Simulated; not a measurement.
System: Cd.

The calculation's input:

```
crystal:
  lattice:
    - [3.0930676374, 0.0, 0.0]
    - [-1.5465338187, 2.6786751496, 0.0]
    - [0.0, 0.0, 10.43073696]
  atoms:
    - { symbol: Cd, position: [0.0, 0.0, 0.0] }
    - { symbol: Cd, position: [0.33333333, 0.66666667, 0.25] }
    - { symbol: Cd, position: [0.0, 0.0, 0.5] }
    - { symbol: Cd, position: [0.66666667, 0.33333333, 0.75] }
basis:
  ecutwfc: 420
kpoints:
  mp_grid: { grid: [18, 18, 4] }
hamiltonian:
  xc: pbe
scf:
  occupations: { method: gaussian, width: 0.1 }
output:
  forces: true
  stress: true
  eigenvalues: true
  write_density: true
  write_potential: true
  elf: true
  volumetric_format: npy
relax:
  adjacent_minimum: "off"
  f_tol: 0.005
  max_steps: 80
  cell: { stress_tol: 0.05 }
```

Run with:

```sh
dft run input.yaml --threads 1 --pin off --max-ram 2560MiB --backend cpu --events-out ev --progress --plain --runs-dir out
```

Below, planes, directions and counts refer to the conventional cell (a = 3.03 Å, b = 3.03 Å, c = 11.54 Å, α = 90.00°, β = 90.00°, γ = 120.00°).

The fields are those of the relaxed geometry.

Space group P6₃/mmc; a structure from a database of computed crystals, not necessarily the ambient phase.

The calculation used DFT PBE, scalar-relativistic, plane waves, PAW.

Q: What can the converged valence pseudo-density and electron localisation function tell about the bonding?

A: Cd–Cd (3.03 Å): the density is about 0.18 e/Å³ at the midpoint; the ELF is about 0.25 at the midpoint (no localised pair shows between them).

Q: Metal or insulator at this level of theory?

A: It has no gap at the Fermi level in this calculation.

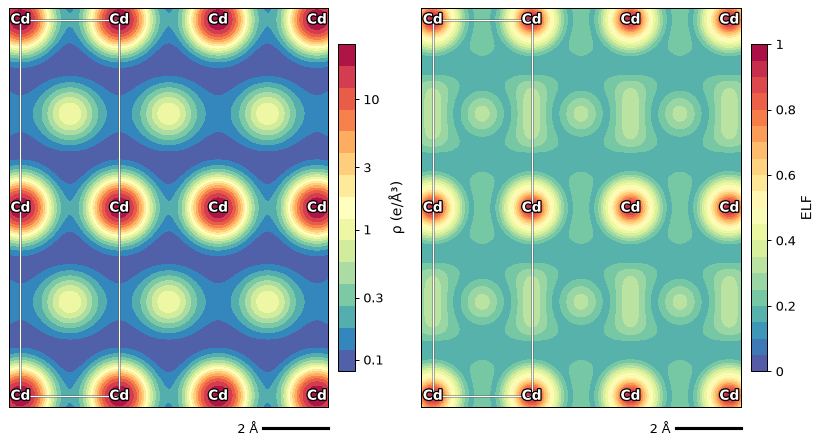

Computed valence pseudo-density and electron localisation function on the (100) plane of the conventional cell, in this order. Atoms just off the plane (Cd, 0.9 Å away) can leave unmarked features too.

Core electrons are frozen (PAW), and the valence fields are smoothed inside the atomic spheres.

Time and hardware: a run of the PBE cell relaxation behind this (4 atoms in its input) took 4.4 min (wall time) on one thread of Intel Xeon Platinum 8259CL (Skylake/Cascade Lake), with a peak memory of 0.73 GiB. The host was shared, so the time is rough. The program was a development build.
